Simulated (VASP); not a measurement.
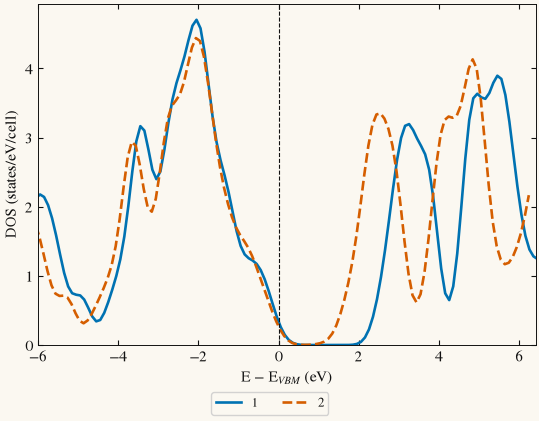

Total densities of states of GaSe, space group R3m (No. 160), 4 atoms in the primitive cell (a = 3.774 Å, c = 26.114 Å (hexagonal axes)), by two methods on the same cell. The DOS curves are built from the levels of the k mesh with Gaussians 0.55 eV wide, which also blur the band edges; ripples of that width can come from the mesh. Each is counted from its own valence-band top.

### Which curve is which? The methods: TB-mBJ, LDA.

1 is TB-mBJ; 2 is LDA. TB-mBJ gives a gap of 2.44 eV and LDA gives a gap of 1.11 eV.

Settings. TB-mBJ: VASP PAW PBE potentials, release 64 (Se, Ga_d), no spin polarisation, no spin-orbit coupling, 8×8×8 k mesh, 520 eV cutoff, Gaussian smearing of 0.02 eV (VASP 6.6.1). LDA: VASP PAW LDA potentials, release 64 (Se, Ga_d), no spin polarisation, no spin-orbit coupling, 8×8×8 k mesh, 520 eV cutoff, Gaussian smearing of 0.02 eV (VASP 6.6.1).

Gaps are the smallest over all k points computed. Spin-orbit coupling is left out, which matters for Se. Most measured crystals of this composition in the Crystallography Open Database have another space group (No. 187). LDA, GGA and most meta-GGA functionals understate gaps. TB-mBJ: the PAW data sets were made with another functional. TB-mBJ: this is a model potential built to give gaps, with no total energy.

Wall-clock times with 4 atoms in the input: LDA band structure, 14 min; TB-mBJ band structure, 44 min. They ran on one MPI rank of Intel Xeon 6975P-C (Granite Rapids). Launch command: `mpirun -np 1 vasp_std > vasp.out`. Each time covers all that its run computed. The hosts were shared, so the times are rough.
